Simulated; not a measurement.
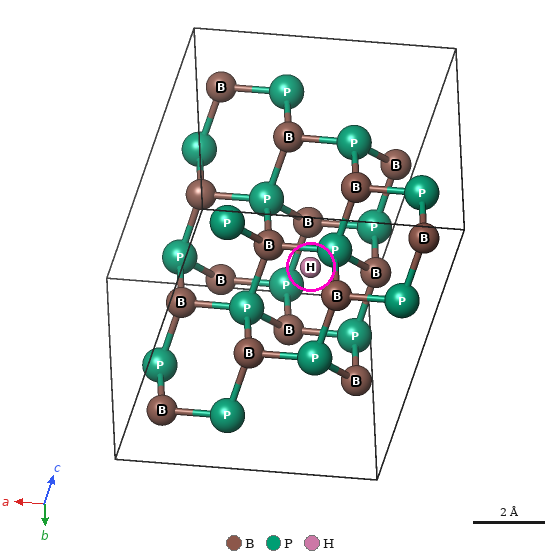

We look at a ball-and-stick model of the crystal from a general direction. The frame is the supercell; atoms at its boundary are shown with their periodic copies. The host is BP, in a cell of 32 sites, and the cell is neutral. A ring marks the defect's site.

> What defect is present?

An interstitial hydrogen atom. It has no bonds drawn to it.

Run with DFT PBE, scalar-relativistic, plane waves, PAW and these settings: a plane-wave cutoff of 420 eV, a 2×2×2 mesh of k-points, Gaussian smearing of 0.01 eV, collinear spins.

> Does the defective cell carry a moment?

Yes, a net moment of 1.0 μB per cell in this solution.

The atoms were relaxed in the host's cell with the program, DFT PBE, scalar-relativistic, plane waves, PAW.

The PBE relaxation behind this (33 atoms in its input) took 17 s on 4 threads (processor not recorded). The program was a development build.
